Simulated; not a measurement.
Consider WS$_{2}$.

```yaml
crystal:
  lattice:
    - [3.10007, 0.00000, 0.00000]
    - [-1.55003, 2.68474, 0.00000]
    - [0.00000, 0.00000, 18.86762]
  atoms:
    - { symbol: W, position: [0.66667, 0.33333, 0.33267] }
    - { symbol: W, position: [0.33333, 0.66667, 0.66600] }
    - { symbol: W, position: [0.00000, 0.00000, 0.99933] }
    - { symbol: S, position: [0.33333, 0.66667, 0.24873] }
    - { symbol: S, position: [0.66667, 0.33333, 0.08324] }
    - { symbol: S, position: [0.00000, 0.00000, 0.58206] }
    - { symbol: S, position: [0.33333, 0.66667, 0.41657] }
    - { symbol: S, position: [0.66667, 0.33333, 0.91540] }
    - { symbol: S, position: [0.00000, 0.00000, 0.74990] }
```

Space group R3m; a structure from a database of computed crystals, not necessarily the ambient phase; changed on purpose from its base cell (equal strain along all axes, cell held, atoms relaxed: -1.5 %); computed pressure about 3 GPa in this cell.

Method: DFT PBEsol, scalar-relativistic, plane waves, PAW.

Question: What will maps of the valence pseudo-density and electron localisation function show?

Answer: W–S (2.39 Å): ρ is about 0.65 e/Å³ halfway; the ELF peaks at about 0.85 in the valence shell of S, 0.8 Å from its nucleus, and is about 0.50 at the midpoint.

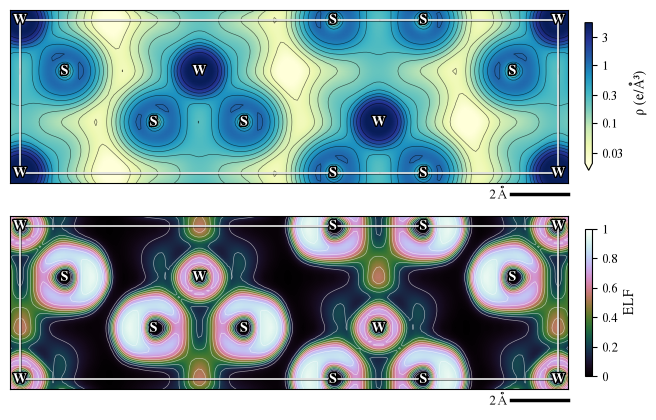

Computed valence pseudo-density and electron localisation function on the (110) plane of the conventional cell, in this order. 

In a PAW calculation such maps are meaningful between the atoms, not at the nuclei.

Timing: the PBEsol relaxation behind this (9 atoms in its input) took 77 s (wall time) on one thread of Intel Xeon Platinum 8488C (Sapphire Rapids), with a peak memory of 0.55 GiB. The command was `dft run input.yaml --threads 1 --pin off --max-ram 2560MiB --backend cpu --events-out ev --progress --plain --runs-dir out`. The host was shared, and the program was a development build.
